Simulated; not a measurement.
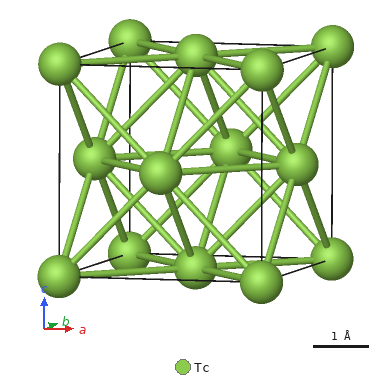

The image is a ball-and-stick drawing of a crystal, viewed slightly off an axis. The outline marks the drawn cell (a repeat of the simulation cell).

Cell dimensions are a = 3.900 Å, b = 3.900 Å, c = 3.900 Å, α = 89.43°, β = 89.43°, γ = 89.43°.

Pairs joined by sticks: Tc–Tc up to 3.07 Å (cut-off distances).

### Determine the atoms per cell.

4 (technetium), counting shared atoms by their share.

### In how many dimensions do the bonds extend?

The bonds build a three-dimensional framework.

### Which symmetric structure lies closest to this one?

Strictly the space group is R-3m (No. 166, within 0.01 Å). It is a distorted form of a face-centred cubic structure, space group Fm-3m (No. 225) within 0.25 Å: face-centred cubic (Cu type).

Source of the structure: a structure as deposited in the Crystallography Open Database. The cell was then strained or its atoms displaced on purpose. It was run through an electronic-structure code as a DFT input.

At this level of theory the cell isn't at rest (stretched, at -15 GPa), so its distances can differ from those at equilibrium, the more so the softer the solid.

Timing: the run behind this took 31 s on one thread of Intel Xeon 6975P-C (Granite Rapids), with a peak memory of 0.83 GiB. Launch command: `dft run input.yaml --threads 1 --pin off --max-ram 3072MiB --backend cpu --events-out ev --progress --plain --runs-dir out`. The host was shared, and the program was a development build.
